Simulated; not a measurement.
## Energy of ScAl along an even scaling of the cell

System: ScAl (Pm-3m, 2 atoms in the cell).
Method: DFT PBE, scalar-relativistic, plane waves, PAW, no spin polarisation.

The 5 runs differ only in the geometry, by an even scaling of the cell at fixed fractional positions. The structure derives from a Materials Project entry.

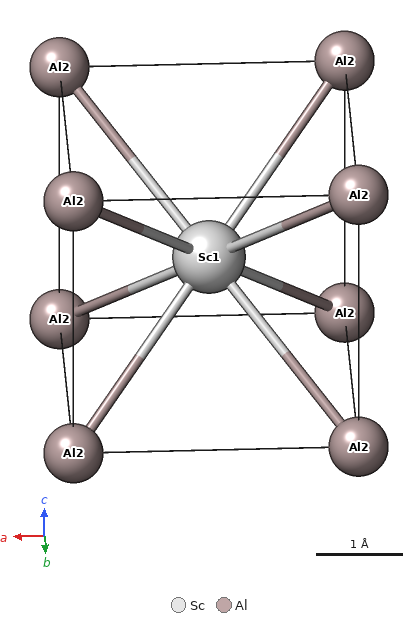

Figure 1. The structure of run 3 (ball-and-stick view of the cell of the calculation, seen at an oblique angle; atoms are numbered from 1 in the order of the input).

## Input of run 3
```yaml
crystal:
  lattice:
    - [3.3449647632, 0.0, 0.0]
    - [0.0, 3.3449647632, 0.0]
    - [0.0, 0.0, 3.3449647632]
  atoms:
    - { symbol: Sc, position: [0.5, 0.5, 0.5] }
    - { symbol: Al, position: [0.0, 0.0, 0.0] }
basis:
  ecutwfc: 420
kpoints:
  mp_grid: { grid: [12, 12, 12] }
hamiltonian:
  xc: pbe
scf:
  occupations: { method: gaussian, width: 0.1 }
output:
  forces: true
  stress: true
  eigenvalues: true
```

Command:
```bash
dft run input.yaml --threads 1 --pin off --max-ram 2560MiB --backend cpu --events-out ev --progress --plain --runs-dir out
```

Lattice vectors (Å) and fractional positions of run 3:
```
   3.344965    0.000000    0.000000
   0.000000    3.344965    0.000000
   0.000000    0.000000    3.344965
Sc  0.500000  0.500000  0.500000
Al  0.000000  0.000000  0.000000
```

Run 4 differs from it as follows:
```diff
-    - [3.3449647632, 0.0, 0.0]
-    - [0.0, 3.3449647632, 0.0]
-    - [0.0, 0.0, 3.3449647632]
+    - [3.4125580201, 0.0, 0.0]
+    - [0.0, 3.4125580201, 0.0]
+    - [0.0, 0.0, 3.4125580201]
```

## Results, with one run withheld

```csv
run,volume per atom (Å³),"free energy per atom, from the lowest run given (meV)",pressure (GPa)
1,16.977,77.32,12.59
2,18.134,13.87,5.33
3,18.713,0.00,2.43
4,19.871,?,?
5,20.449,10.74,−3.97
```

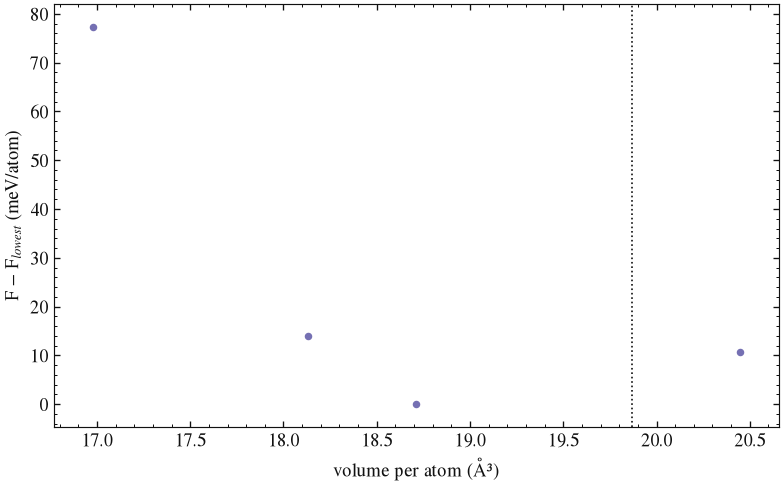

Figure 2. Free energy per atom of the runs given; the dotted line marks run 4.

Estimate the energy of run 4 from the others.

A quadratic polynomial in V^(−2/3) (the Birch–Murnaghan form), fitted to the 4 runs given, misses them by at most 0.04 meV per atom. With x = V^(−2/3) − 0.14297 Å⁻², it reads F = 3.9284 + 4210.4 x + 5.3531e+05 x² (meV per atom). At run 4 it gives −0.36 meV per atom, and the run itself gives −0.36. The slope of the fit gives a pressure −dF/dV of −2.14 GPa there, and the run prints −2.12 GPa. The fit has its minimum at 19.289 Å³ per atom, where V d²F/dV² gives 76.4 GPa: the bulk modulus at this level, since symmetry fixes the shape and the positions.

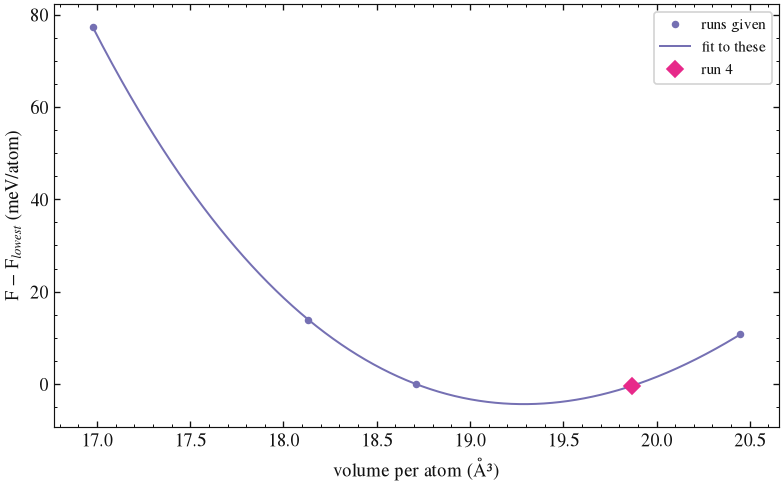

Figure 3. The fit and the withheld run.

## Output, shortened to warnings, some set-up lines, iterations and results (run 4)
```
Basis set: ecut = 420 eV, 751 PW (Γ), exchange–correlation on 48×48×48 points (8 copies of the dense FFT grid, shifted against one another)
Symmetry: 48 space group operations
k-points: 84 of 1728
Initial density: superposition of atomic densities (neutral atoms: chi_scale 0, normalization atom), corrected by the library's trained network
[...]
SCF iter   1: F=—  HF=-2674.205051 eV  |F-HF|=—  |Δ(HF+E_count)|=         —  Δρ=1.84e-3  dr2=2.79e-3  ethr=1.77e-3  ⟨swp⟩=5.0  Hψ=4903  notcnv=0
SCF iter   2: F=—  HF=-2674.204234 eV  |F-HF|=—  |Δ(HF+E_count)|=   8.18e-4  Δρ=8.74e-4  dr2=6.12e-4  ethr=1.99e-5  ⟨swp⟩=1.0  Hψ=1598  notcnv=0
SCF iter   3: F=—  HF=-2674.204042 eV  |F-HF|=—  |Δ(HF+E_count)|=   1.92e-4  Δρ=1.48e-4  dr2=1.03e-5  ethr=4.37e-6  ⟨swp⟩=2.0  Hψ=1170  notcnv=0
SCF iter   4: F=—  HF=-2674.204052 eV  |F-HF|=—  |Δ(HF+E_count)|=   9.92e-6  Δρ=3.85e-5  dr2=5.63e-7  ethr=7.34e-8  ⟨swp⟩=2.0  Hψ=1196  notcnv=0
SCF iter   5: F=-2674.204052 eV  HF=-2674.204052 eV  |F-HF|=6.23e-10  |Δ(HF+E_count)|=   2.44e-8  Δρ=3.88e-6  dr2=4.11e-9  ethr=4.02e-9  ⟨swp⟩=2.1  Hψ=1150  notcnv=0
SCF iter   6: F=-2674.204052 eV  HF=-2674.204052 eV  |F-HF|=1.32e-11  |Δ(HF+E_count)|=   1.70e-9  Δρ=2.53e-7  dr2=2.40e-11  ethr=2.94e-11  ⟨swp⟩=1.5  Hψ=2778  notcnv=0
SCF 1 converged in 6 iterations: F = -2674.204052 eV  dr2 = 2.40e-11
SCF converged after 6 iterations
Free energy (F): -2674.204052 eV
Harris-Foulkes:  -2674.204052 eV  (|F-HF|=1.32e-11)
Internal energy: -2674.199903 eV  (E = F + TS)
E sigma→0 (E₀):  -2674.201977 eV
Entropy (-TS):   -0.004150 eV (-2.075 meV/atom)
Fermi energy:    9.199001 eV
--- Per-component energies (eV) ---
  E_band       = -157.663812
  E_kinetic    = 283.569786
  E_local      = -931.915467  (includes V_loc(G=0)·N_el)
  E_nonlocal   = 93.410077
  E_hartree    = 337.708038
  E_xc         = -144.076456
  E_vxc        = -158.135284  (∫ρ·V_xc dr)
  E_paw        = -1423.030973  (= ΣΔE_a)
  E_vpaw       = -120.008880  (= ΣTr[D̂ρ^β])
  E_aug_tail   = 0.000007  (compensation charges beyond the density's cutoff)
  E_ewald      = -889.864914
  E_smearing   = -0.004150  (= −TS)
  E_closure    = -0.000000  (closes the sum)
  Σ components = -2674.204052   (vs F -2674.204052, Δ=0.00e0)
--- Forces (eV/Å), atoms counted from 1 ---
  atom   1  Sc     0.00000000    -0.00000000     0.00000000
  atom   2  Al    -0.00000000     0.00000000     0.00000000
  max |Σ_I F_I| component: 4.78e-29 eV/Å
--- Stress (GPa, compression-positive) ---
       -2.124773       0.000000       0.000000
        0.000000      -2.124773       0.000000
       -0.000000       0.000000      -2.124773
  P = ⅓ Tr σ = -2.1248 GPa (-21.248 kbar)
```

Time and hardware: 5 timed runs behind this (PBE single point; inputs of 2 atoms) took 2 to 2.2 s of wall time each (median 2 s), on one thread of Intel Xeon Platinum 8259CL (Skylake/Cascade Lake). The hosts were shared, and the program was a development build.
